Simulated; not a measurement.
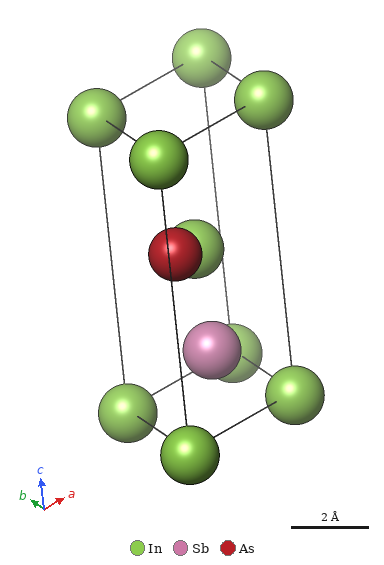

Shown here is a spheres-only view of the crystal, taken slightly off an axis. Thin lines show the cell (the run's own, in a reduced setting), with boundary atoms drawn in all their periodic places.

```
CELL_PARAMETERS angstrom
-2.22887 3.86051 0.00000
-4.45774 0.00000 0.00000
-2.22887 1.28684 7.29071
ATOMIC_POSITIONS crystal
In 0.00495 0.00495 0.98515
In 0.49531 0.49531 0.51406
Sb 0.62431 0.62431 0.12708
As 0.12543 0.12543 0.62370
```

Method used: unnamed code, DFT PBEsol, scalar-relativistic, plane waves, PAW. It ran with an energy cutoff of 420 eV, k-points about 0.14 Å⁻¹ apart, Gaussian smearing of 0.1 eV, no spin polarisation.

> What does a Bader analysis give?

In +0.47 to +0.64 e; Sb -0.44 e; As -0.68 e.

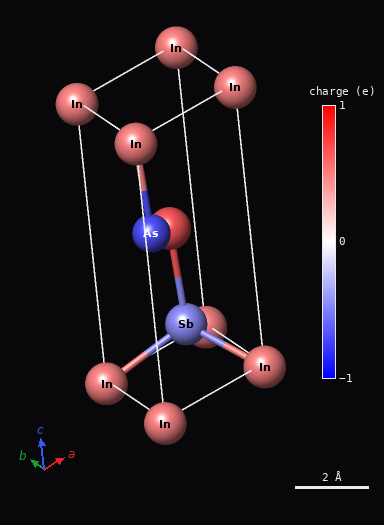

The atoms coloured by those charges.

The model was built from a structure listed in the Materials Project. Earlier steps of the study may have refined or changed the cell and positions. It went into a calculation with the program.

A run of the PBEsol single point behind this (4 atoms in its input) needed 6.2 min on one thread of Arm Neoverse V2, with a peak memory of 1.6 GiB. The command was `dft run input.yaml --threads 1 --pin off --max-ram 2560MiB --backend cpu --events-out ev --progress --plain --runs-dir out`. The host was shared with other jobs. The program was a development build.
